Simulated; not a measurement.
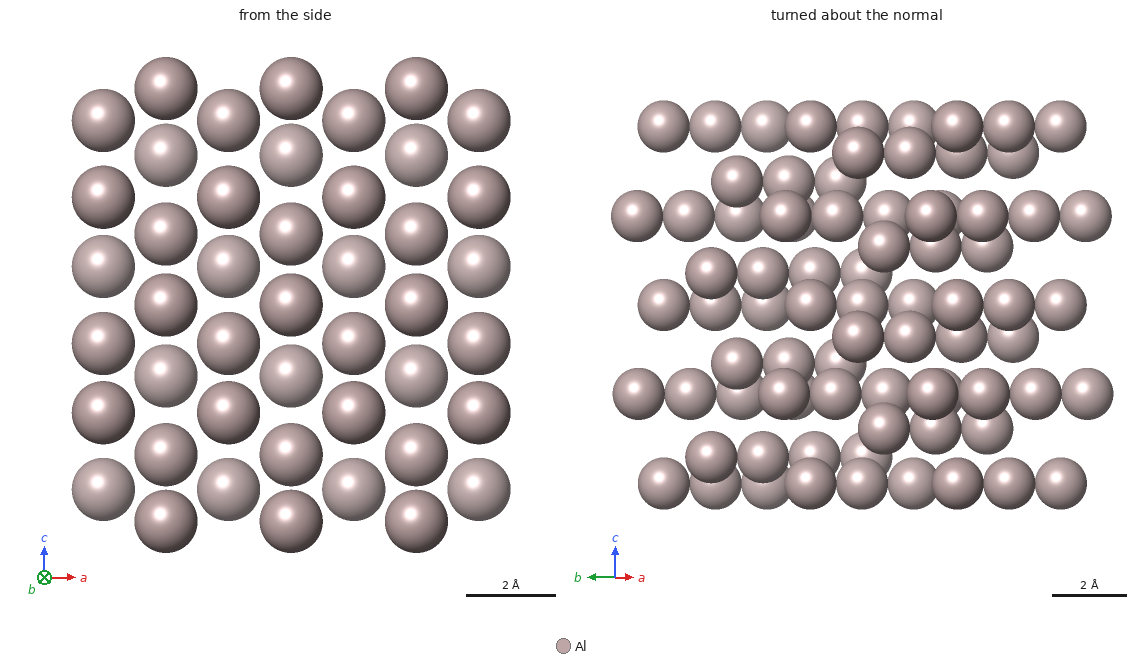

A spheres-only picture of a periodic slab, seen from the side and turned about the normal. The surface normal points up in side views; the vacuum is left out. 3×1 cells are drawn in the plane, with atoms at the edges repeated.

The cell holds 18 Al. The slab was cut from bulk Al (P6_3/mmc).

Read the thickness off the scale bar.

Answer. About 10 Å from the lowest to the highest atom.

Name the atomic layers in order from the top face down.

Answer. 13 planes: Al / Al / Al / Al / Al / Al / Al / Al / Al / Al / Al / Al / Al.

Along which plane was the crystal cut?

Answer. (1 0 0).

Calculation details: unnamed code, DFT r2SCAN, scalar-relativistic, plane waves, PAW; 500 eV cutoff, k-points on a 12×4×1 grid, Gaussian smearing of 0.1 eV, no spin polarisation.

How much energy takes an electron from the Fermi level to the vacuum on each side?

Answer. 4.30 eV on both faces.

The cell started as a structure based on an entry of the Materials Project, from which, or from its relaxed cell, a slab was cut. The atoms were relaxed in a fixed cell with DFT r2SCAN, scalar-relativistic, plane waves, PAW.

Timing: the r2SCAN relaxation behind this (18 atoms in its input) took 11 min of wall time on 2 threads of AMD EPYC (Zen 3), with a peak memory of 2.4 GiB. Command: `dft run input.yaml --threads 2 --pin off --max-ram 5120MiB --backend cpu --events-out ev --progress --plain --runs-dir out`. The host was shared with other jobs. The program was a development build.
